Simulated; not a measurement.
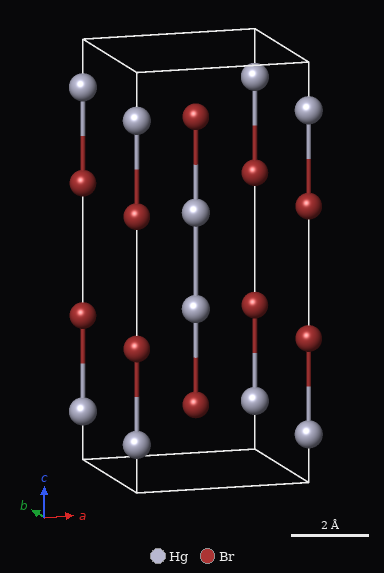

A ball-and-stick picture of a crystal structure, seen slightly off an axis. The parallelepiped is the conventional unit cell. Cell: a = 4.74 Å, b = 4.74 Å, c = 11.27 Å, α = 90.00°, β = 90.00°, γ = 90.00°.

It goes back to a structure as deposited in the Crystallography Open Database. Earlier steps of the study may have refined or changed the cell and positions. It was run through an electronic-structure code as a DFT input.

What structure is drawn here?

Answer. The material is HgBr. It is body-centred tetragonal, space group I4/mmm (No. 139). Cell content 4 Hg, 4 Br; Z = 4. About every Hg there is one Br and one Hg in a linear arrangement (about 2.6 Å to Br, 2.6 Å to Hg). The Br atoms are each bonded to one Hg at about 2.6 Å. The bonds build separate Hg2Br2 groups.

Calculation details: DFT r2SCAN, scalar-relativistic, plane waves, PAW; plane-wave cutoff 500 eV, k-points about 0.23 Å⁻¹ apart, Gaussian smearing of 0.02 eV, no spin polarisation.

Is it conducting or gapped at this level?

Answer. A semiconductor at this level, with a gap of 2.48 eV, indirect.

Predict the Bader charges.

Answer. Hg +0.45 e; Br -0.45 e.

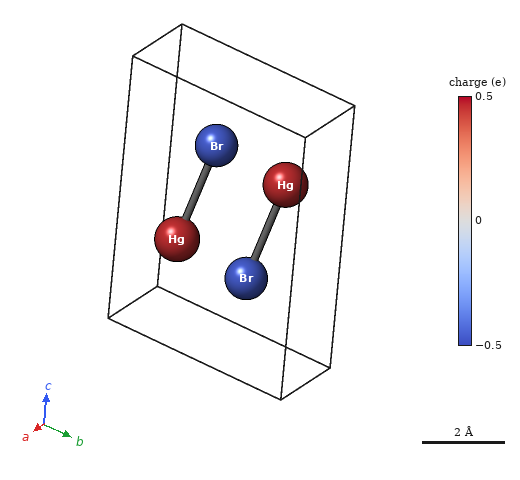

The atoms coloured by those charges. The run's cell of 4 atoms is drawn in a reduced setting, so axes and origin can differ from the first picture.

Do the forces and the stress vanish for this geometry?

Answer. Yes. All forces vanish to within 0.01 eV/Å. The pressure is 0.0 GPa, close to zero.

Time and hardware: the r2SCAN single point behind this (4 atoms in its input) needed 61 s (wall time) on one thread of Intel Xeon 6975P-C (Granite Rapids). The command was `dft run input.yaml --threads 1 --pin off --max-ram 2560MiB --backend cpu --events-out ev --progress --plain --runs-dir out`. The host was shared with other jobs. The program was a development build.
